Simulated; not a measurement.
Take the following structure.

```cif
data_structure
_symmetry_space_group_name_H-M 'P 1'
_symmetry_Int_Tables_number 1
_cell_length_a 3.1458
_cell_length_b 3.1458
_cell_length_c 47.7730
_cell_angle_alpha 90.000
_cell_angle_beta 90.000
_cell_angle_gamma 120.000
_cell_volume 409.42
loop_
_atom_site_label
_atom_site_type_symbol
_atom_site_fract_x
_atom_site_fract_y
_atom_site_fract_z
_atom_site_occupancy
S1 S 0.66667 0.33333 0.17792 1
S2 S 0.66667 0.33333 0.46720 1
W1 W 0.33333 0.66667 0.50000 1
S3 S 0.66667 0.33333 0.53280 1
S4 S 0.66667 0.33333 0.82208 1
```

Question: Give a crystallographic description of this input.

Answer: The structure is one of WS4. With Z = 1, the cell contains 1 W, 4 S. The polyhedra are WS6 trigonal prisms; they share edges. Around each W lie six S in a trigonal prismatic arrangement at 2.40 Å. S takes two kinds of site: 2i with no bonds drawn; 2i with three W in a trigonal pyramidal arrangement at 2.40 Å. Some metal-metal contacts may not be counted. The contacts within bonding distance build WS2 layers parallel to (001); some S atoms get no bond from the drawing's distance rule.

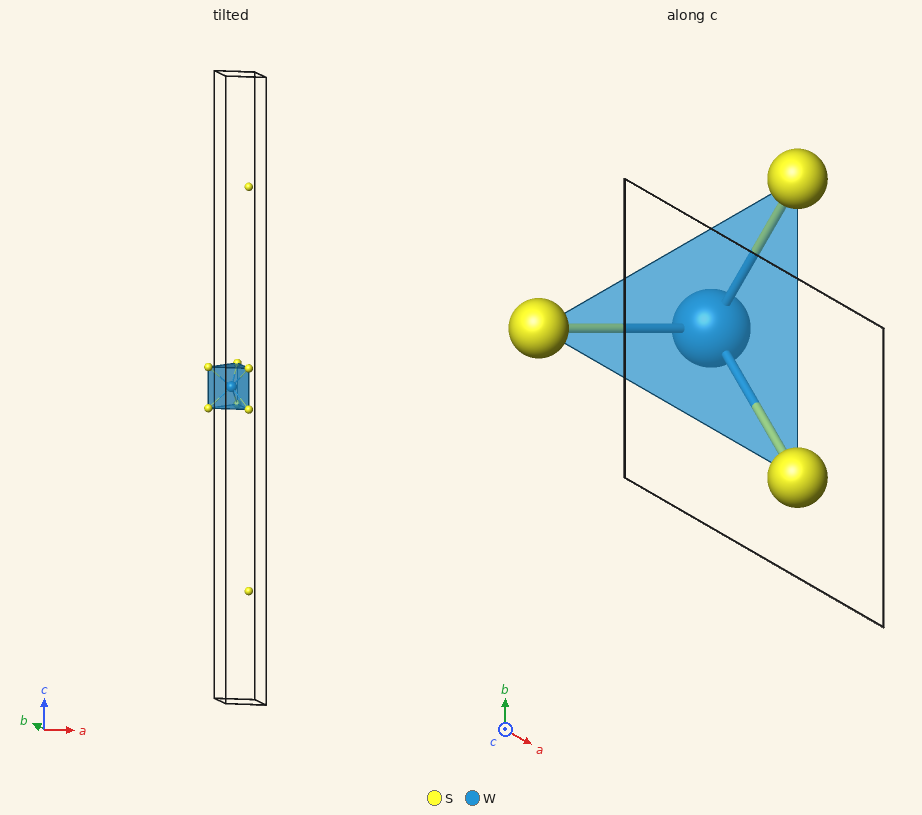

The figure gives a polyhedral picture of the atoms, viewed slightly off an axis and along the c axis. Lines trace the edges of the simulation cell. A few atoms beyond the faces are included.

Its origin is a structure based on an entry of the Materials Project, from which, or from its relaxed cell, a slab was cut. The atoms were relaxed in a fixed cell with DFT PBEsol, scalar-relativistic, plane waves, PAW, but for two held in place.

A run of the PBEsol relaxation behind this (5 atoms in its input) needed 7.3 s of wall time on 2 threads of Intel Xeon 6975P-C (Granite Rapids), with a peak memory of 0.64 GiB. Launch command: `dft run input.yaml --threads 2 --pin off --max-ram 5120MiB --backend cpu --events-out ev --progress --plain --runs-dir out`. The host was shared, so the time is rough. The program was a development build.
